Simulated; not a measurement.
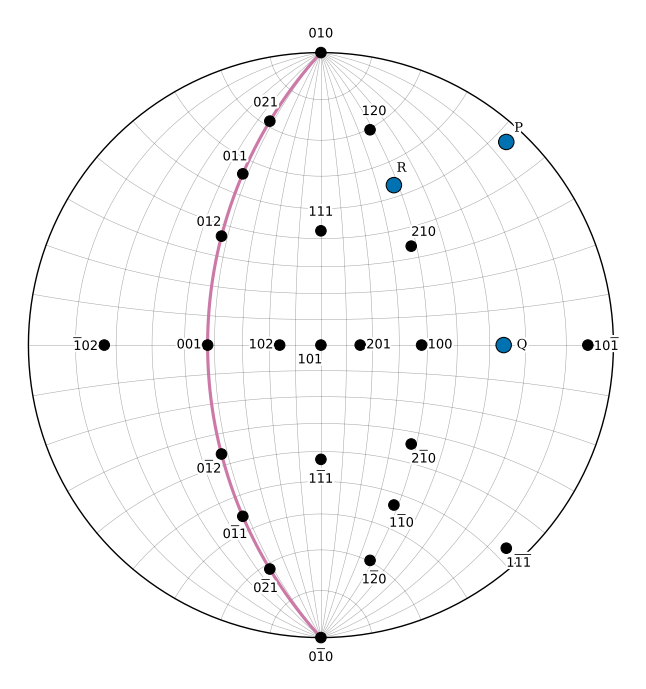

Crystal: CuO, a calculation's input that goes back to an entry of the Crystallography Open Database (an earlier step may have relaxed or displaced it). Stereographic projection of plane normals (upper hemisphere) centred on (1 0 1). The drawing is computed from the coordinates (standard cell, symmetry found to 0.002 Å).

a = 4.689 Å, b = 3.427 Å, c = 5.132 Å, α = 90.00°, β = 99.65°, γ = 90.00°.

Index the poles marked P, Q, R.

Answer. P is (1 1 −1), 86.5° from the centre; Q is (2 0 −1), 64.0° from the centre; R is (1 1 0), 62.0° from the centre.

Which zone does the coloured great circle trace?

Answer. The zone [1 0 0]: its poles satisfy h = 0.

What is the angle between the normals of (0 −1 1) and (1 0 2), and what are their d_hkl = 1/|g|?

Answer. 59.8°; d = 2.837 Å and 2.077 Å.

Run time: the run behind this (4 atoms in its input) took 16 min (wall time) on one thread of Arm Neoverse V1. The host was shared, and the program was a development build.
